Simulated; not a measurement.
Convergence test: the plane-wave cutoff (density cutoff scaled with it) is varied and all else is held.
The run: Al₂Cu (P4/mmm, 3 atoms in the cell), by DFT PBEsol, scalar-relativistic, plane waves, PAW; 10×10×14 k-mesh, Gaussian smearing of 0.1 eV.
ΔE is the free energy less its value at the largest setting, 850 eV.
Dashed lines or grey bands mark the tolerance: 1 meV/atom.
Values: 150 eV, 200 eV, 250 eV, 300 eV, 350 eV, 380 eV, 420 eV, 460 eV, 520 eV, 600 eV, 700 eV and 850 eV.

> How do the results converge (to 1 meV/atom)?

The free energy is within 1 meV/atom of the largest setting's value from 460 eV on. It is off by 30000 meV/atom at 150 eV, 120 meV/atom at 300 eV and 1.2 meV/atom at 420 eV (always above it). The smaller bases give higher energies, which fall towards the limit as the basis grows.

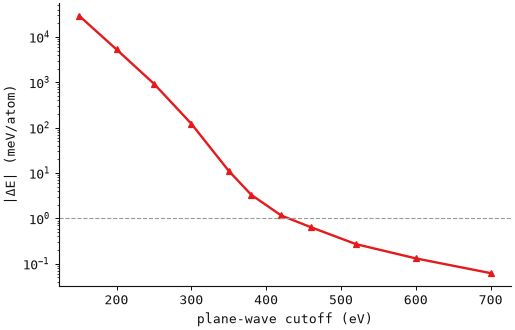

Timing: 12 timed runs behind this (PBEsol single point; inputs of 3 atoms) needed 1.6 to 12 s of wall time each (median 3.8 s), on one thread of Intel Xeon 6975P-C (Granite Rapids) or Intel Xeon Platinum 8259CL (Skylake/Cascade Lake). The hosts were shared, and the program was a development build.
